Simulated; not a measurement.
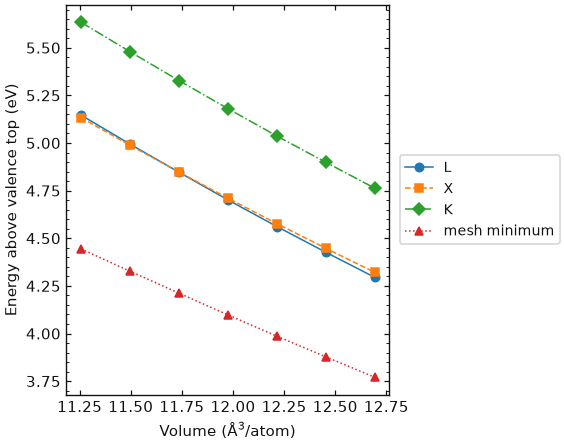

Lowest conduction level at each named k point, counted from the valence-band top at W, and the lowest one over the whole k mesh (the mesh minimum, which lies off these points).

System: BiF₃, space group Fm-3m (No. 225), 4 atoms in the primitive cell. The cell is scaled at fixed shape and fractional positions. Computed with an electronic-structure code: PBE, built-in PAW, no spin polarisation, no spin-orbit coupling, 8×8×8 k mesh, 420 eV cutoff.

### How does each level move from 11.26 Å³/atom to 12.69 Å³/atom?

L falls by 0.86 eV, X falls by 0.81 eV, K falls by 0.87 eV and the mesh minimum falls by 0.67 eV.

### What are the deformation potentials dE/d ln V?

Straight lines against ln V have slopes of −7.1 eV at L, −6.8 eV at X, −7.3 eV at K and −5.6 eV at the mesh minimum.

The values:
```
       volume  L (eV)  X (eV)  K (eV)  mesh minimum (eV)
11.26 Å³/atom    5.15    5.13    5.63               4.44
11.50 Å³/atom    4.99    4.99    5.48               4.33
11.74 Å³/atom    4.85    4.85    5.33               4.21
11.97 Å³/atom    4.70    4.71    5.18               4.10
12.21 Å³/atom    4.56    4.58    5.04               3.99
12.45 Å³/atom    4.43    4.45    4.90               3.88
12.69 Å³/atom    4.29    4.32    4.76               3.77
```

Spin-orbit coupling is left out, which matters for Bi. The cell comes from a database of computed structures, and whether it is the stable form of this composition wasn't checked.

Timing: 7 timed runs behind this (PBE single point; inputs of 4 atoms) needed 0.98 to 1.6 s of wall time each (median 1.1 s), on 2 threads of Arm Neoverse V1. Launch command: `dft run input.yaml --threads 2 --pin off --max-ram 5120MiB --backend cpu --events-out ev --progress --plain --runs-dir out`. The hosts were shared with other jobs. The program was a development build.
